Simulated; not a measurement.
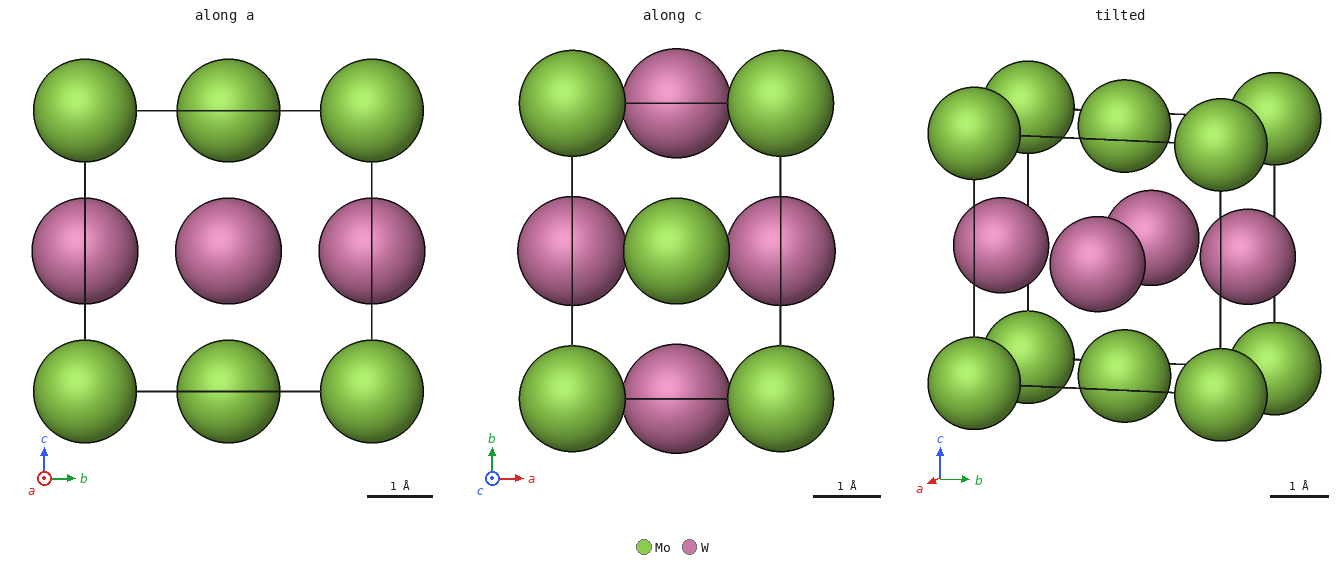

An orthographic spheres-only view of the structure, along the a axis, along the c axis and slightly off an axis. The wireframe shows the conventional unit cell.

Cell constants: a = 3.15 Å, b = 4.47 Å, c = 4.38 Å, α = 90.00°, β = 90.00°, γ = 90.00°.

**What composition does the cell have?**

MoW. The cell holds 2 Mo, 2 W, counting shared atoms by their share.

**Lattice type?**

Base-centred orthorhombic.

**Which space group does it belong to?**

Cmmm (No. 65), with Mo on 2a and W on 2c.

It goes back to a structure listed in the Materials Project. It was relaxed with DFT PBEsol, scalar-relativistic, plane waves, PAW under a constraint or pressure on the cell, so some stress remains.

Timing: the PBEsol cell relaxation behind this (4 atoms in its input) needed 2 min of wall time on one thread (processor not recorded). The program was a development build.
